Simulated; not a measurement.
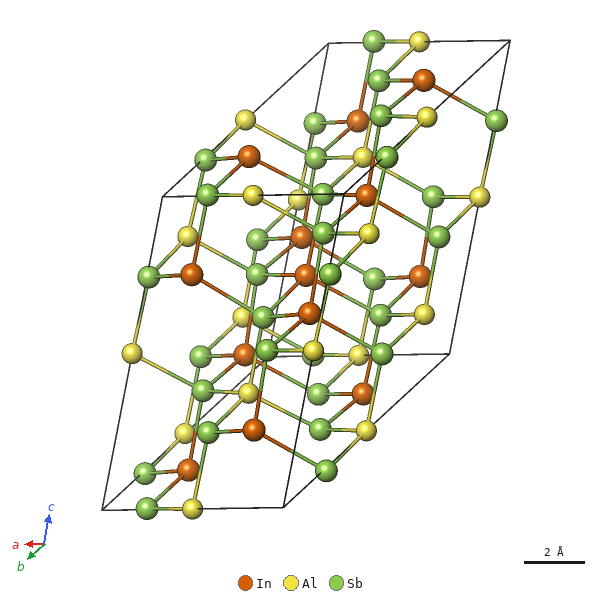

Shown here is a ball-and-stick view of the crystal, taken from a general direction. The supercell is drawn as a box. The host is AlInSb₂, in a cell of 32 sites, and the cell carries a charge of -1.

> What kind of defect was put in?

Indium on an aluminium site (an antisite). It is bonded to four Sb in a tetrahedral arrangement at about 2.9 Å.

Results below were computed with an electronic-structure code, DFT PBE, scalar-relativistic, plane waves, PAW; the settings were a basis cut at 420 eV, a 2×2×2 sampling of the Brillouin zone, Gaussian smearing of 0.02 eV, collinear spins.

> Is a magnetic moment found?

No net moment in this solution.

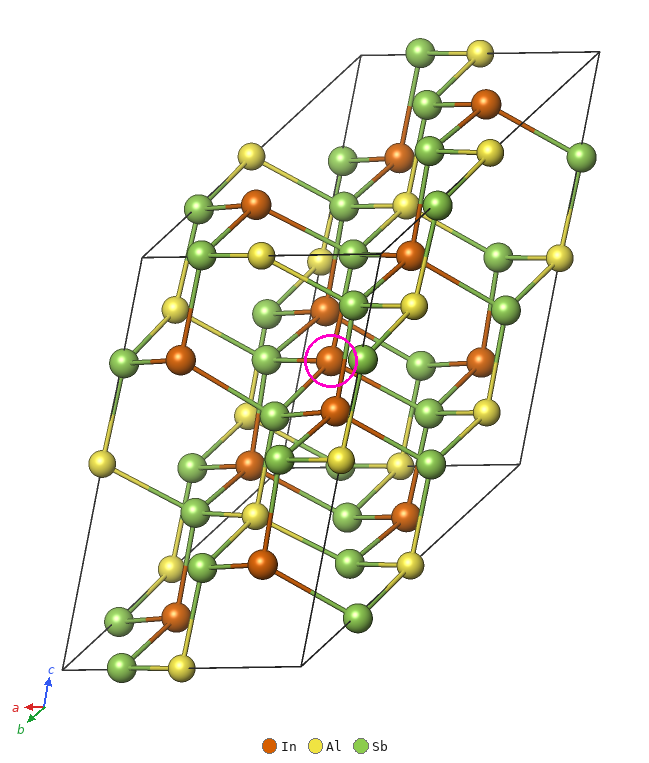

The same cell with a ring at the defect's site.

The atoms were relaxed in the host's cell with DFT PBE, scalar-relativistic, plane waves, PAW.

Cost: the PBE relaxation behind this (32 atoms in its input) needed 2.9 min (wall time) on 4 threads of Intel Xeon Platinum 8488C (Sapphire Rapids), with a peak memory of 4.7 GiB. The machine was shared with other jobs. The program was a development build.
